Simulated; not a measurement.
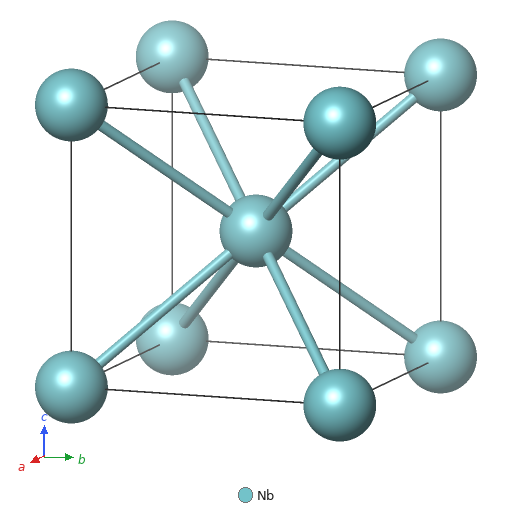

System: Nb, space group Im-3m (No. 229). The picture shows the conventional cell.

The given structure:
```cif
data_structure
_symmetry_space_group_name_H-M 'P 1'
_symmetry_Int_Tables_number 1
_cell_length_a 2.8820
_cell_length_b 2.8820
_cell_length_c 2.8820
_cell_angle_alpha 109.471
_cell_angle_beta 109.471
_cell_angle_gamma 109.471
_cell_volume 18.43
loop_
_atom_site_label
_atom_site_type_symbol
_atom_site_fract_x
_atom_site_fract_y
_atom_site_fract_z
_atom_site_occupancy
Nb1 Nb 0.00000 0.00000 0.00000 1
```

How it was computed, with an electronic-structure code: periodic Kohn-Sham DFT of a crystal at fixed atoms, scaled to the stated factor times the given cell; pressure positive in compression, energy less spherical unpolarised free atoms. Level: PBE.

```tsv
setting	value
method	all-electron LAPW
relativity	scalar
k mesh	15×15×15
occupations	Fermi–Dirac
smearing width	0.03 eV
basis error target	1 (meV/atom)
nucleus	Gaussian
```

V(given) is 18.43 Å³/atom.

What does the calculation give for the energy less free atoms and pressure against V/V(given)? The V/V(given) takes the values 0.950, 0.975, 1.000, 1.025.

The energy less free atoms is −10.1576 eV/atom at V/V(given) 0.950 and −10.1560 eV/atom at 1.025; the lowest computed point is at V/V(given) 0.975 (−10.1699 eV/atom), and no other minimum shows. The pressure falls from 6.8 GPa at V/V(given) 0.950 to −6.3 GPa at 1.025, and changes sign near 0.986.

```tsv
V/V(given)	energy less free atoms (eV/atom)	pressure (GPa)
0.950	-10.1576	6.8
0.975	-10.1699	1.8
1.000	-10.1688	-2.5
1.025	-10.1560	-6.3
```

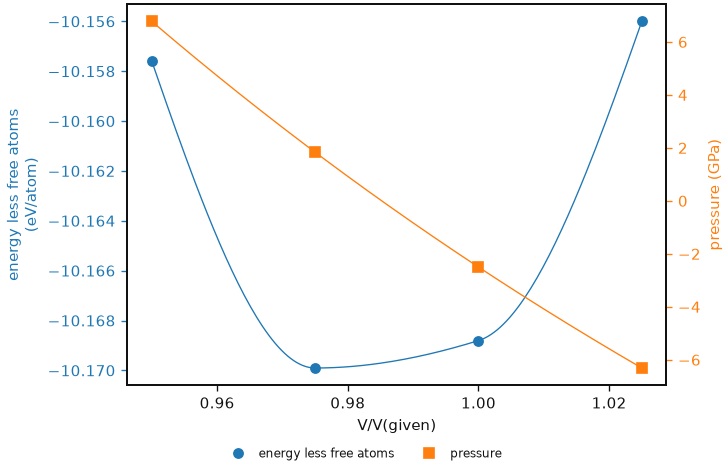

Run times: 4 timed runs behind this took 6.1 to 8.2 s of wall time each, on one thread (processor not recorded). The program was a development build.
